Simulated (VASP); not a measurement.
Geometry relaxation of AgI (part 1 of 2)

The run: geometry relaxation of AgI (2 atoms in the cell). Method and program: Kohn-Sham DFT of a periodic cell, PBEsol, VASP PAW PBE potentials, recommended, no spin polarisation (VASP 6.6.1).

The structure derives from a Materials Project entry.

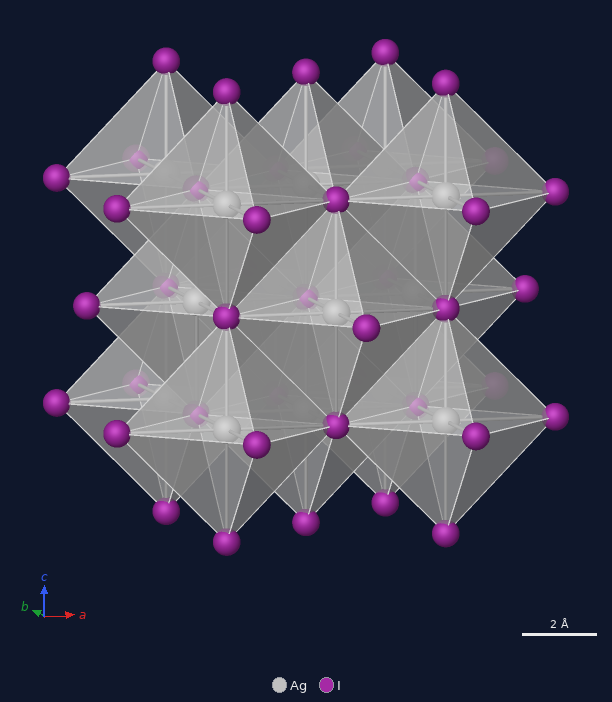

The structure as given in the input (polyhedral view of the cell 4 times as large as that of the calculation, set on its symmetry axes, seen slightly off an axis; polyhedra are completed across the faces of the cell).

## INCAR
```
SYSTEM = AgI
PREC = Accurate
ENCUT = 600
EDIFF = 1E-6
ISMEAR = 0
SIGMA = 0.03
LREAL = .False.
LASPH = .True.
NELM = 80
ALGO = Normal
ISIF = 3
LWAVE = .False.
LCHARG = .False.
GGA = PS
IBRION = 2
NSW = 90
EDIFFG = -0.01
```

## KPOINTS
```
regular mesh
0
Gamma
  8 8 8
  0 0 0
```

## POSCAR
```
AgI
1.0
    0.0000000000      3.0845000000      3.0845000000
    3.0845000000      0.0000000000      3.0845000000
    3.0845000000      3.0845000000      0.0000000000
Ag I
1 1
Direct
    0.0000000000      0.0000000000      0.0000000000
    0.5000000000      0.5000000000      0.5000000000
```

Hardware: 1 thread of Intel Xeon (Granite Rapids), 64 GiB of memory available, shared host.

Launched with:
```bash
cat potpaw_PBE.64/Ag/POTCAR potpaw_PBE.64/I/POTCAR > POTCAR
mpirun -np 1 vasp_std > vasp.out
```

## OSZICAR
```
N       E                     dE             d eps       ncg     rms          rms(c)
DAV:   1     0.102226053972E+03    0.10223E+03   -0.87324E+03   754   0.134E+03
DAV:   2    -0.129060553537E+01   -0.10352E+03   -0.97410E+02   857   0.243E+02
DAV:   3    -0.536366992386E+01   -0.40731E+01   -0.40442E+01   939   0.500E+01
DAV:   4    -0.541262480745E+01   -0.48955E-01   -0.48951E-01   983   0.573E+00
DAV:   5    -0.541332624158E+01   -0.70143E-03   -0.70143E-03   884   0.559E-01    0.510E+00
DAV:   6    -0.529471199932E+01    0.11861E+00   -0.42422E-01   784   0.955E+00    0.372E+00
DAV:   7    -0.529428852795E+01    0.42347E-03   -0.49963E-02   779   0.165E+00    0.160E+00
DAV:   8    -0.529353535226E+01    0.75318E-03   -0.27099E-03   854   0.619E-01    0.361E-01
DAV:   9    -0.529346094714E+01    0.74405E-04   -0.43788E-04   874   0.300E-01    0.422E-02
DAV:  10    -0.529346665906E+01   -0.57119E-05   -0.30182E-05   830   0.588E-02    0.183E-02
DAV:  11    -0.529347024108E+01   -0.35820E-05   -0.81515E-06   779   0.299E-02    0.964E-03
DAV:  12    -0.529346995057E+01    0.29051E-06   -0.10947E-06   462   0.124E-02
   1 F= -.52934700E+01 E0= -.52934700E+01  d E =-.529347E+01
       N       E                     dE             d eps       ncg     rms          rms(c)
DAV:   1    -0.692104415358E+01   -0.16276E+01   -0.26041E+01   759   0.583E+01    0.882E+00
DAV:   2    -0.544148164613E+01    0.14796E+01   -0.67471E+00   754   0.316E+01    0.239E+00
DAV:   3    -0.536721343293E+01    0.74268E-01   -0.16256E-01   764   0.469E+00    0.124E+00
DAV:   4    -0.535272378413E+01    0.14490E-01   -0.67758E-02   804   0.159E+00    0.721E-01
DAV:   5    -0.535260677949E+01    0.11700E-03   -0.25746E-03   769   0.591E-01    0.656E-01
DAV:   6    -0.535276363856E+01   -0.15686E-03   -0.17044E-03   832   0.339E-01    0.181E-01
DAV:   7    -0.535269268535E+01    0.70953E-04   -0.16673E-04   759   0.161E-01    0.661E-02
DAV:   8    -0.535269490897E+01   -0.22236E-05   -0.20537E-05   859   0.446E-02    0.113E-02
DAV:   9    -0.535269471256E+01    0.19641E-06   -0.16190E-06   497   0.160E-02
   2 F= -.53526947E+01 E0= -.53526947E+01  d E =-.592248E-01
```

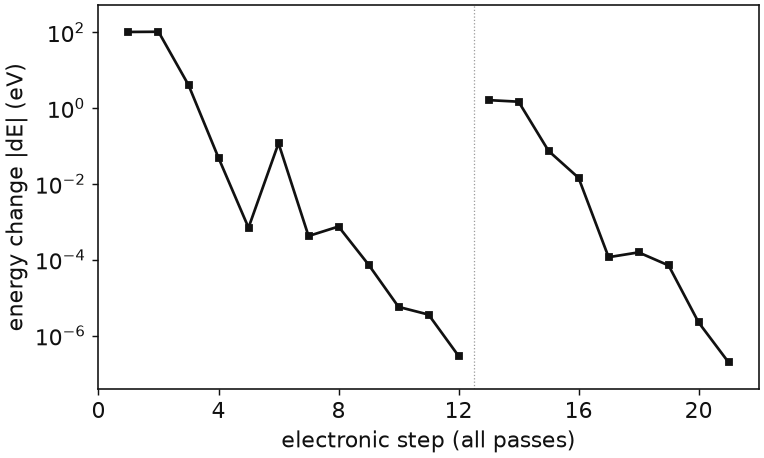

Convergence of the self-consistent field: energy change |dE| against the electronic step. Each stretch between dotted lines is the SCF of one geometry step of a relaxation. The 2 ionic steps take 9 to 12 electronic steps each. The density is held fixed in the first few steps, and dE rises again when its update begins.

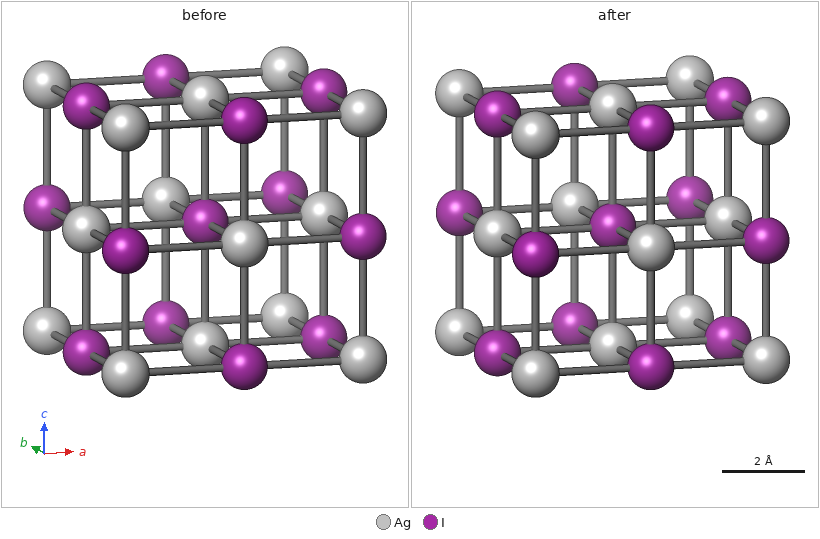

Before (left) and after (right) the relaxation, at one scale (ball-and-stick view of the cell 4 times as large as that of the calculation, set on its symmetry axes, seen slightly off an axis). The energy falls by 59.2 meV per cell of the calculation in 1 geometry step. All forces vanish by symmetry, so only the cell relaxes. No atom moves by more than 0.005 Å relative to the cell. The volume changes by −8.6 %, with a = b = c 6.169 → 5.986 Å (−3.0 %). Among the contacts that change: Ag1–I2 3.084 → 2.993 Å. The space group stays Fm-3m (No. 225). (Atoms are counted from 1 in the order of the input.)

## Parts of OUTCAR
```
SYSTEM = AgI
   PREC = Accurate
   ENCUT = 600
   EDIFF = 1E-6
   ISMEAR = 0
   LREAL = .False.
   LASPH = .True.
   NELM = 80
   ISIF = 3
   GGA = PS
   IBRION = 2
   NSW = 90
   EDIFFG = -0.01

 ion  position               nearest neighbor table
   1  0.000  0.000  0.000-   2 3.08   2 3.08   2 3.08   2 3.08   2 3.08   2 3.08
   2  0.500  0.500  0.500-   1 3.08   1 3.08   1 3.08   1 3.08   1 3.08   1 3.08

  LATTYP: Found a face centered cubic cell.
 ALAT       =     6.1690000000

  Lattice vectors:

 A1 = (   0.0000000000,   3.0845000000,   3.0845000000)
 A2 = (   3.0845000000,   0.0000000000,   3.0845000000)
 A3 = (   3.0845000000,   3.0845000000,   0.0000000000)

Analysis of symmetry for initial positions (statically):
=====================================================================
 Subroutine PRICEL returns:
 Original cell was already a primitive cell.

 Routine SETGRP: Setting up the symmetry group for a
 face centered cubic supercell.

 Subroutine GETGRP returns: Found 48 space group operations
 (whereof 48 operations were pure point group operations)
 out of a pool of 48 trial point group operations.

The static configuration has the point symmetry O_h .

Analysis of symmetry for dynamics (positions and initial velocities):
=====================================================================
 Subroutine PRICEL returns:
 Original cell was already a primitive cell.

 Routine SETGRP: Setting up the symmetry group for a
 face centered cubic supercell.

 Subroutine GETGRP returns: Found 48 space group operations
 (whereof 48 operations were pure point group operations)
 out of a pool of 48 trial point group operations.

The dynamic configuration has the point symmetry O_h .

 Subroutine INISYM returns: Found 48 space group operations
 (whereof 48 operations are pure point group operations),
 and found     1 'primitive' translations

----------------------------------------------------------------------------------------

                                     Primitive cell

  volume of cell :      58.6927

  direct lattice vectors                    reciprocal lattice vectors
     0.000000000  3.084500000  3.084500000    -0.162100827  0.162100827  0.162100827
     3.084500000  0.000000000  3.084500000     0.162100827 -0.162100827  0.162100827
     3.084500000  3.084500000  0.000000000     0.162100827  0.162100827 -0.162100827

  length of vectors
     4.362141733  4.362141733  4.362141733     0.280766868  0.280766868  0.280766868

  position of ions in fractional coordinates (direct lattice)
     0.000000000  0.000000000  0.000000000
     0.500000000  0.500000000  0.500000000

  ion indices of the primitive-cell ions
   primitive index   ion index
                 1           1
                 2           2

----------------------------------------------------------------------------------------

 KPOINTS: regular mesh

Automatic generation of k-mesh.
 Grid dimensions read from file:
 generate k-points for:    8    8    8

 Generating k-lattice:

  Cartesian coordinates                     Fractional coordinates (reciprocal lattice)
    -0.020262603  0.020262603  0.020262603     0.125000000  0.000000000  0.000000000
     0.020262603 -0.020262603  0.020262603     0.000000000  0.125000000  0.000000000
     0.020262603  0.020262603 -0.020262603     0.000000000  0.000000000  0.125000000

  Length of vectors
     0.035095858  0.035095858  0.035095858

  Shift w.r.t. Gamma in fractional coordinates (k-lattice)
     0.000000000  0.000000000  0.000000000

 Subroutine IBZKPT returns following result:
 ===========================================

 Found     29 irreducible k-points:

 Following reciprocal coordinates:
            Coordinates               Weight
  0.000000  0.000000  0.000000      1.000000
  0.125000  0.000000  0.000000      8.000000
  0.250000  0.000000  0.000000      8.000000
  0.375000  0.000000  0.000000      8.000000
  0.500000  0.000000  0.000000      4.000000
  0.125000  0.125000  0.000000      6.000000
  0.250000  0.125000  0.000000     24.000000
  0.375000  0.125000  0.000000     24.000000
  0.500000  0.125000  0.000000     24.000000
 -0.375000  0.125000  0.000000     24.000000
 -0.250000  0.125000  0.000000     24.000000
 -0.125000  0.125000  0.000000     12.000000
  0.250000  0.250000  0.000000      6.000000
  0.375000  0.250000  0.000000     24.000000
  0.500000  0.250000  0.000000     24.000000
 -0.375000  0.250000  0.000000     24.000000
 -0.250000  0.250000  0.000000     12.000000
  0.375000  0.375000  0.000000      6.000000
  0.500000  0.375000  0.000000     24.000000
 -0.375000  0.375000  0.000000     12.000000
  0.500000  0.500000  0.000000      3.000000
  0.375000  0.250000  0.125000     24.000000
  0.500000  0.250000  0.125000     48.000000
 -0.375000  0.250000  0.125000     24.000000
 [... further k-points ...]
   k-points           NKPTS =     29   k-points in BZ     NKDIM =     29   number of bands    NBANDS=     13
   number of dos      NEDOS =    301   number of ions     NIONS =      2
   total plane-waves  NPLWV =  46656
   dimension x,y,z NGX =    36 NGY =   36 NGZ =   36
   dimension x,y,z NGXF=    72 NGYF=   72 NGZF=   72
   ions per type =               1   1
   NGX,Y,Z   is equivalent  to a cutoff of  13.72, 13.72, 13.72 a.u.
   NGXF,Y,Z  is equivalent  to a cutoff of  27.44, 27.44, 27.44 a.u.
 SYSTEM =  AgI
   PREC   = accura    normal or accurate (medium, high low for compatibility)
   ISTART =      0    job   : 0-new  1-cont  2-samecut
   ICHARG =      2    charge: 1-file 2-atom 10-const
   ISPIN  =      1    spin polarized calculation?
   LNONCOLLINEAR =      F non collinear calculations
   LSORBIT =      F    spin-orbit coupling
   LASPH  =      T    aspherical Exc in radial PAW
   ENCUT  =  600.0 eV  44.10 Ry    6.64 a.u.   8.71  8.71  8.71*2*pi/ulx,y,z
   NELM   =     80;   NELMIN=  2; NELMDL= -5     # of ELM steps
   EDIFF  = 0.1E-05   stopping-criterion for ELM
   LREAL  =      F    real-space projection
   EDIFFG = -.1E-01   stopping-criterion for IOM
   NSW    =     90    number of steps for IOM
   IBRION =      2    ionic relax: 0-MD 1-quasi-New 2-CG
   NFREE  =      1    steps in history (QN), initial steepest desc. (CG)
   ISIF   =      3    stress and relaxation
   ISYM   =      2    0-nonsym 1-usesym 2-fastsym
   POTIM  = 0.5000    time-step for ionic-motion
   TEBEG  =    0.0;   TEEND  =   0.0 temperature during run
   PSTRESS=    0.0 pullay stress
   NELECT =      18.0000    total number of electrons
   NUPDOWN=      -1.0000    fix difference up-down
   EMIN   =  10.00;   EMAX   =-10.00  energy-range for DOS
   EFERMI =   0.00;   METHOD = LEGACY
   ISMEAR =     0;   SIGMA  =   0.03  broadening in eV -4-tet -1-fermi 0-gaus
   EFERMI_NEDOS =   21; number of points for ismear=-14 and -15
   IALGO  =     38    algorithm
   IMIX   =      4    mixing-type and parameters
     AMIX     =   0.40;   BMIX     =  1.00
     AMIX_MAG =   1.60;   BMIX_MAG =  1.00
  volume/ion in A,a.u.               =      29.35       198.04
  Fermi-wavevector in a.u.,A,eV,Ry     =   1.104005  2.086266 16.583137  1.218826
  Thomas-Fermi vector in A             =   2.240471
   LORBIT       =      0    0 simple, 1 ext, 2 COOP (PROOUT), +10 PAW based schemes
   GGA     = PS    functional components
   LHFCALC =     F    Hartree Fock is set to
   AEXX    =    0.0000 exact exchange contribution
   IVDW    =     0    specifies the selected vdW correction
   LEPSILON=     F    determine dielectric tensor
   LRPA    =     F    only Hartree local field effects (RPA)
 conjugate gradient relaxation of ions
 non-spin polarized calculation
 Gauss-broadening in eV      SIGMA  =   0.03
  energy-cutoff  :      600.00
  volume of cell :       58.69
 maximum number of plane-waves:      1972
   NGX = 17   NGY = 17   NGZ = 17

--------------------------------------- Ionic step        1  -------------------------------------------

 number of electron      17.9999999 magnetization

 Free energy of the ion-electron system (eV)
  ---------------------------------------------------
  ext. energy  EPLUGINS =         0.00000000
  ---------------------------------------------------
  free energy    TOTEN  =        -5.29346995 eV

  energy without entropy =       -5.29346995  energy(sigma->0) =       -5.29346995
```

Time and hardware: the PBEsol cell relaxation behind this (2 atoms in its input) took 19 s of wall time on one MPI rank of Intel Xeon 6975P-C (Granite Rapids). The machine was shared with other jobs.
